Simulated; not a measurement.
# SrRh2 (Fd-3m): charge-density difference against the sublattices

Aim: a charge-density difference against the sublattices, for SrRh2 (Fd-3m), run from a script.

Computed with the Python package of the program. Level of theory: DFT LDA, plane waves, PAW.

## 1. The system

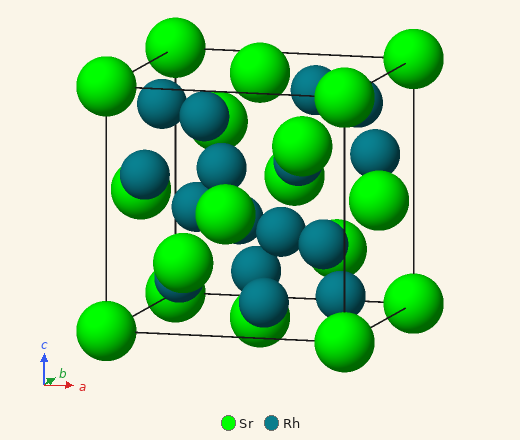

The starting structure, viewed slightly off an axis; strontium green, rhodium blue. The cell is the conventional one. Atoms on cell faces are repeated.

The script holds or builds the structure itself.

## 2. The code

srrh2_drho.py reads:

```python
"""Charge transfer in SrRh2 from a density difference."""

import dft
import numpy as np

VECTORS = np.array([
    [0.0, 3.8475, 3.8475],
    [3.8475, 0.0, 3.8475],
    [3.8475, 3.8475, 0.0],
])
SITES = [
    ("Sr", (0.0, 0.0, 0.0)),
    ("Sr", (0.25, 0.25, 0.25)),
    ("Rh", (0.625, 0.625, 0.625)),
    ("Rh", (0.125, 0.625, 0.625)),
    ("Rh", (0.625, 0.625, 0.125)),
    ("Rh", (0.625, 0.125, 0.625)),
]


def crystal_on(cell):
    crystal = dft.Crystal(lattice=dft.Lattice.of(cell))
    for symbol, position in SITES:
        crystal = crystal.atom(symbol, position)
    return crystal

# one cutoff and one grid for all runs, so that the fields can be subtracted
def solve(crystal):
    return (
        crystal.calculation()
        .occupations("fermi_dirac", width=0.1)
        .functional("lda")
        .basis(460, grid_basis="typed")
        .kpoints(5, 5, 5)
        .density()
        .run(threads=1)
    )


whole = solve(crystal_on(VECTORS))
difference = whole.density().channels[0].density_e_per_ang3.copy()
binding = whole.report["free_energy_ev"]
for element in ["Sr", "Rh"]:
    part = dft.Crystal(lattice=dft.Lattice.of(VECTORS))
    for symbol, position in SITES:
        if symbol == element:
            part = part.atom(symbol, position)
    alone = solve(part)
    difference -= alone.density().channels[0].density_e_per_ang3
    binding -= alone.report["free_energy_ev"]
    print(f"{element} sublattice: {alone.report['n_electrons']:g} electrons, {alone.report['n_iterations']} iterations")

voxel = abs(np.linalg.det(VECTORS)) / difference.size
print(f"energy of the crystal less its unpolarised sublattices: {binding / len(SITES):.4f} eV/atom")
print(f"net charge of the difference {difference.sum() * voxel:.5f} e, charge moved {0.5 * np.abs(difference).sum() * voxel:.3f} e")
print(f"extremes {difference.min():.4f} and {difference.max():.4f} e/A^3")
for (symbol, position) in SITES:
    index = tuple(int(round(p * n)) % n for p, n in zip(position, difference.shape))
    print(f"  change of the pseudo-density at the grid point nearest {symbol}: {difference[index]:+.4f} e/A^3")
profile = difference.mean(axis=(0, 1))
print("planar mean along the third vector:", np.round(profile[:: max(len(profile) // 12, 1)], 4))
```

## 3. The input behind the calls

The engine receives this input (first run):

```yaml
crystal:
  lattice:
    - [0.0, 3.8475, 3.8475]
    - [3.8475, 0.0, 3.8475]
    - [3.8475, 3.8475, 0.0]
  atoms:
    - { symbol: Sr, position: [0.0, 0.0, 0.0] }
    - { symbol: Sr, position: [0.25, 0.25, 0.25] }
    - { symbol: Rh, position: [0.625, 0.625, 0.625] }
    - { symbol: Rh, position: [0.125, 0.625, 0.625] }
    - { symbol: Rh, position: [0.625, 0.625, 0.125] }
    - { symbol: Rh, position: [0.625, 0.125, 0.625] }
basis:
  ecutwfc: 460.0
  fft_grid_basis: typed
kpoints:
  mp_grid:
    grid: [5, 5, 5]
hamiltonian:
  xc: lda
scf:
  occupations:
    method: fermi_dirac
    width: 0.1
output:
  write_density: true
```

## 4. Launch

Launch:

```sh
$ python srrh2_drho.py
```

What it wrote:

```text
Sr sublattice: 20 electrons, 6 iterations
Rh sublattice: 68 electrons, 7 iterations
energy of the crystal less its unpolarised sublattices: -2.2150 eV/atom
net charge of the difference -0.00000 e, charge moved 0.829 e
extremes -0.2084 and 0.1036 e/A^3
  change of the pseudo-density at the grid point nearest Sr: -0.0406 e/A^3
  change of the pseudo-density at the grid point nearest Sr: -0.0406 e/A^3
  change of the pseudo-density at the grid point nearest Rh: -0.0299 e/A^3
  change of the pseudo-density at the grid point nearest Rh: -0.0299 e/A^3
  change of the pseudo-density at the grid point nearest Rh: -0.0299 e/A^3
  change of the pseudo-density at the grid point nearest Rh: -0.0299 e/A^3
planar mean along the third vector: [-0.002  -0.0016 -0.0007 -0.0021 -0.0001  0.0054  0.0055  0.0005 -0.0117
 -0.0046  0.0016  0.0064  0.0038 -0.0014]
```

Run time: 6.2 s. Hardware: 1 thread of Intel Xeon 6975P-C (Granite Rapids), shared host; peak memory 0.46 GiB.

## 5. Inputs of later runs

The engine's inputs for the other runs:

Run 2, against run 1:

```diff
@@ -9,4 +8,0 @@
-    - { symbol: Rh, position: [0.625, 0.625, 0.625] }
-    - { symbol: Rh, position: [0.125, 0.625, 0.625] }
-    - { symbol: Rh, position: [0.625, 0.625, 0.125] }
-    - { symbol: Rh, position: [0.625, 0.125, 0.625] }
```

Run 3, against run 1:

```diff
@@ -7,2 +6,0 @@
-    - { symbol: Sr, position: [0.0, 0.0, 0.0] }
-    - { symbol: Sr, position: [0.25, 0.25, 0.25] }
```

## 6. What the script built

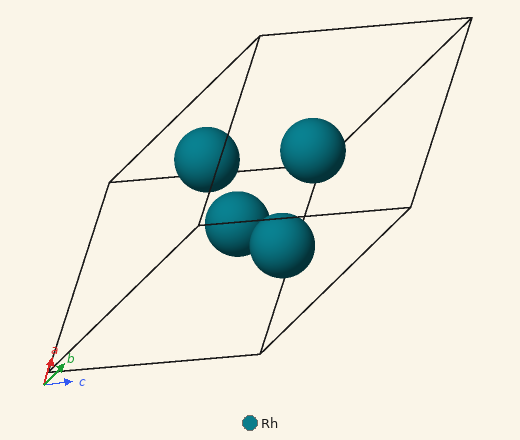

The cell of run 3 as the script built it (4 atoms; rhodium blue).

## 7. Run by run

One row for each of the 3 runs:

| run | system | energy (eV/atom) | volume (Å³/atom) | SCF cycles | CPU time (s) |
| --- | --- | --- | --- | --- | --- |
| 1 | SrRh2 (6 atoms) | -5334.1250 | 18.99 | 8 | 2.6 |
| 2 | Sr (2 atoms) | -3443.1024 | 56.96 | 6 | 0.73 |
| 3 | Rh (4 atoms) | -6276.3138 | 28.48 | 7 | 1.9 |

Energies are free energies F = E - TS of the smeared occupations. Totals carry meaning only in balanced differences at one level of theory.

## 8. What came out

```
                    quantity            value
                charge moved          0.829 e
crystal less its sublattices  -2.2150 eV/atom
               runs compared                3
```

**Reading.** All 3 runs converged, in 6 to 8 cycles. Spin is left out of this run. For a metal this k-point mesh is coarse: forces and stresses can move by several per cent on a finer one, and energies by some meV an atom. Grid values close to the nuclei reflect the PAW or pseudopotential construction, not the all-electron fields. The starting cell is as deposited in a crystallographic database. The fields are smooth valence densities, so values at the nuclei aren't all-electron ones; the sublattices are artificial, unpolarised references.
